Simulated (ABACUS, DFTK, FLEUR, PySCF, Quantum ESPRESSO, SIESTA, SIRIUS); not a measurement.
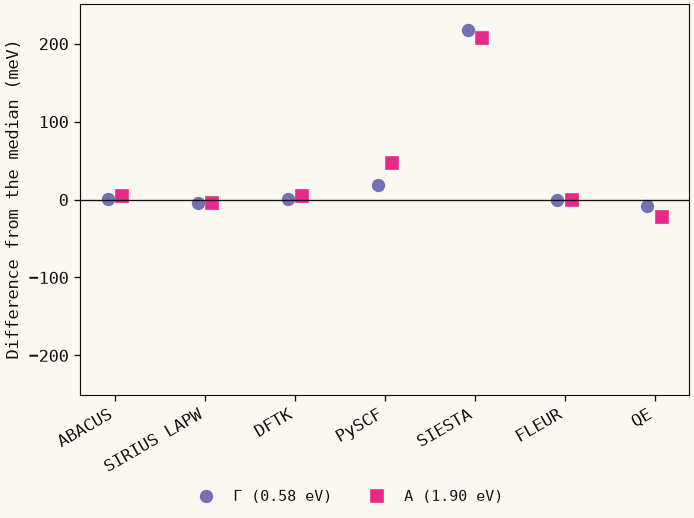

Lowest conduction level at each named k point, counted from the valence-band top at Γ, for wurtzite CdTe, space group P6_3mc (No. 186), 4 atoms in the cell; a = 4.633 Å, c = 7.602 Å (hexagonal axes). Seven programs ran PBEsol (no spin polarisation, no spin-orbit coupling) on the same cell and 7×7×4 k mesh. The plot shows each result less the median of the plane-wave and all-electron runs, which the legend gives.

What spread should one expect between these programs?

The plane-wave and all-electron programs (ABACUS, Quantum ESPRESSO, DFTK, SIRIUS LAPW and FLEUR) agree within 27 meV at these points; their potentials differ as well, also in the shells treated as valence. PySCF departs by up to +47 meV (at A) and SIESTA departs by up to +218 meV (at Γ).

```
         program          kind  valence electrons  Γ (eV)  A (eV)
          ABACUS   plane waves                 72   0.585   1.904
     SIRIUS LAPW  all-electron                  –   0.579   1.896
            DFTK   plane waves                 72   0.585   1.904
           PySCF   local basis                 36   0.603   1.947
          SIESTA   local basis                 72   0.802   2.107
           FLEUR  all-electron                  –   0.584   1.900
Quantum ESPRESSO   plane waves                 36   0.576   1.878
```

Settings. PseudoDojo NC SR 0.4.1 PBEsol standard, 1401 eV cutoff, Fermi-Dirac smearing of 0.05 eV (ABACUS). all-electron FP-LAPW, Fermi-Dirac smearing of 0.05 eV (SIRIUS). dojo.nc.sr.pbesol.v0_4_1.standard.upf (PBEsol), 1388 eV cutoff, Fermi-Dirac smearing of 0.05 eV (DFTK 0.8.2). DZVP-MOLOPT-SR/GTH-PBE (potentials made for PBE), 7×7×4 k mesh in the self-consistent step, Fermi-Dirac smearing of 0.05 eV (PySCF 2.14.0). PseudoDojo 0.4 standard (PBEsol files), Fermi-Dirac smearing of 0.05 eV (SIESTA). all-electron, Fermi-Dirac smearing of 0.05 eV (FLEUR MaX-R8.1 (later development tree)). GBRV 1.5 PBEsol, 612 eV cutoff, Fermi-Dirac smearing of 0.05 eV (Quantum ESPRESSO).

Spin-orbit coupling is left out, which matters for Te. LDA, GGA and most meta-GGA functionals understate gaps. The usual form of CdTe is zincblende. PySCF and SIESTA: the basis of atomic orbitals isn't converged, which shifts gaps and empty levels. PySCF: the potentials were made for another functional.

Wall-clock times with 4 atoms in the input: PBEsol single point in Quantum ESPRESSO, 42 s on 2 MPI ranks, on Intel Xeon processors. Time covers all that its run computed. The hosts were shared, so the times are rough. The version of Quantum ESPRESSO was 7.5.
